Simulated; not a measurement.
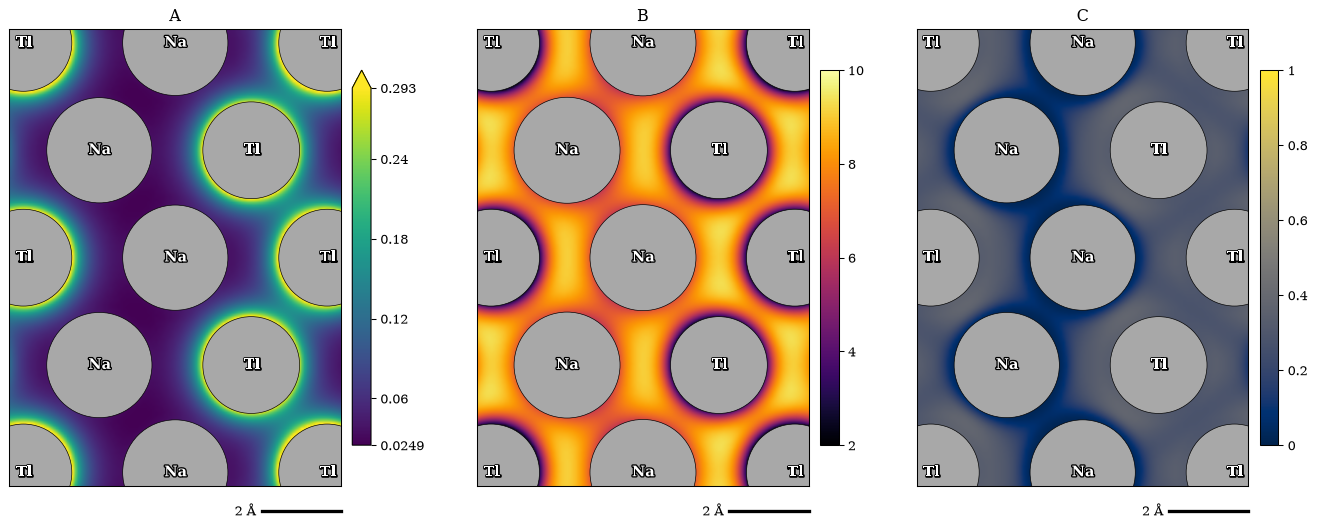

NaTl: 3 fields on the (101) plane of the conventional cell, with unlabelled colour scales. Grey discs cover the atomic cores.

Space group Fd-3m; changed on purpose from its base cell (equal strain along all axes, cell held, atoms relaxed: +2.0 %).

Theory: DFT r2SCAN, scalar-relativistic, plane waves, PAW.

Which field does each panel show? The fields are: electron localisation function, electrostatic potential energy of an electron and valence pseudo-density.

Panel A: valence pseudo-density. Panel B: electrostatic potential energy of an electron (low next to the atoms, rising into the space between them). Panel C: electron localisation function. From the grid: Na–Tl (3.31 Å): ρ is about 0.09 e/Å³ halfway, with its minimum of 0.05 e/Å³ about 1.2 Å from Na; the ELF is about 0.35 at the midpoint. Na–Na (3.31 Å): ρ at the midpoint is about 0.02 e/Å³; the ELF is about 0.05 at the midpoint; no shared electron pair shows on this line.

Timing: the r2SCAN single point behind this (4 atoms in its input) took 38 s of wall time on one thread of Arm Neoverse V1, with a peak memory of 0.73 GiB. The host was shared, so the time is rough. The program was a development build.
